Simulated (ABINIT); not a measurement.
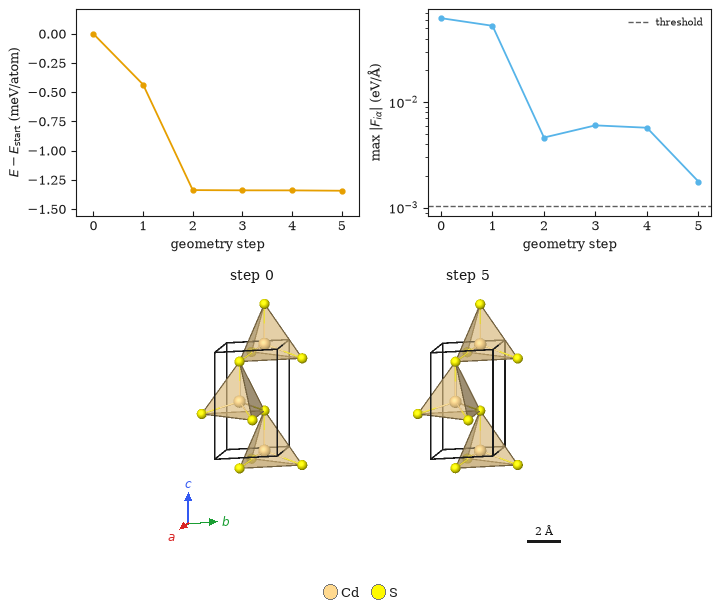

First and last geometry of a relaxation of a crystal of CdS (set up in P6_3mc), with the history of the run. A polyhedral model of the cell of the calculation, seen slightly off an axis.

The run lets cell and atoms move.

Method: Kohn-Sham DFT of a periodic cell, PBEsol, PseudoDojo NC SR PBEsol v0.4.1 standard in ABINIT 10.8.3.

Input file:
```
# Pseudopotentials
pp_dirpath "./"
pseudos "Cd.upf, S.upf"

# Structure
acell 4.15 4.15 6.737 Angstrom
rprim
     1.0000000000     0.0000000000     0.0000000000
    -0.5000000000     0.8660254038     0.0000000000
     0.0000000000     0.0000000000     1.0000000000
ntypat 2
znucl 48 16
natom 4
typat 1 1 2 2
chkprim 0
chksymtnons 0
tolsym 1.0e-6
xred
            2/3            1/3            1/2
            1/3            2/3            0.0
            2/3            1/3            7/8
            1/3            2/3            3/8

# Plane-wave basis
ecut 51.0
ecutsm 0.5

# k points
kptopt 1
ngkpt 5 5 3
nshiftk 1
shiftk 0.0 0.0 0.0

# Exchange and correlation
ixc -116133

# Bands and occupations
nband 32
occopt 3
tsmear 0.05 eV

# SCF cycle
nstep 80
tolvrs 1.0e-12

# Output
iomode 3
prteig 0
prtebands 0
prtwf 0
prtden 0

# Relaxation
ionmov 2
optcell 2
ntime 50
tolmxf 2.0e-5
dilatmx 1.08
```

Launched with:
```bash
abinit run.abi > log 2>&1
```

Read the history and describe the run.

Answer. The run was cut off at its time limit before it had confirmed the relaxation, so the last structure need not be the relaxed one. The largest moves relative to the cell, 0.004 Å, are those of Cd and S atoms. Largest moves by element: S 0.004 Å, Cd 0.004 Å. Cell: a = b 4.150 → 4.126 Å (−0.6 %), c 6.737 → 6.714 Å (−0.3 %). Volume −1.5 %. Among the contacts that change: Cd–S 2.540 → 2.522 Å. The space group stays P6_3mc (No. 186). After 5 geometry steps the energy has fallen by 1.3 meV per atom. The largest force component goes from 0.062 to 0.0018 eV/Å. The pressure goes from −0.92 to −0.02 GPa.

The PBEsol cell relaxation behind this (4 atoms in its input) was stopped at its time limit after 25 min of wall time on one thread of Arm Neoverse V1. The host was shared with other jobs, which can slow a run.
